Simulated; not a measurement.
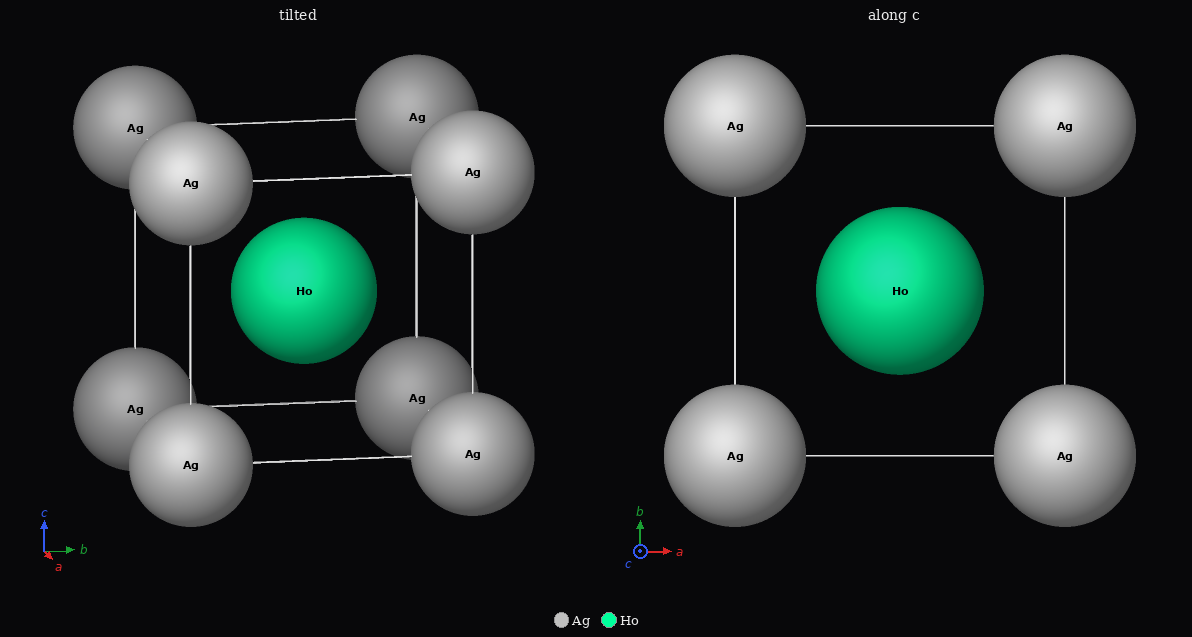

Drawn in the spheres-only manner and seen slightly off an axis and along the c axis. Lines trace the edges of the conventional unit cell. Cell: a = 3.638 Å, b = 3.638 Å, c = 3.638 Å, α = 90.00°, β = 90.00°, γ = 90.00°.

Describe the arrangement of the atoms.

- The stoichiometry is HoAg.
- Space group: Pm-3m (No. 221). Lattice: primitive cubic.
- Structure type: caesium chloride (CsCl, B2) type.
- Cell content 1 Ho, 1 Ag; Z = 1.
- The coordination shell of Ag holds eight Ho in a cubic arrangement at about 3.2 Å. Each Ho has eight Ag in a cubic arrangement at about 3.2 Å.

About the cell: it is a structure as deposited in the Crystallography Open Database, scaled to 103.2 % of the listed volume, and it is unrelaxed. It went into a calculation with the program.

Cost: the run behind this (4 atoms in its input) took 9 min of wall time on one thread (processor not recorded). The program was a development build.
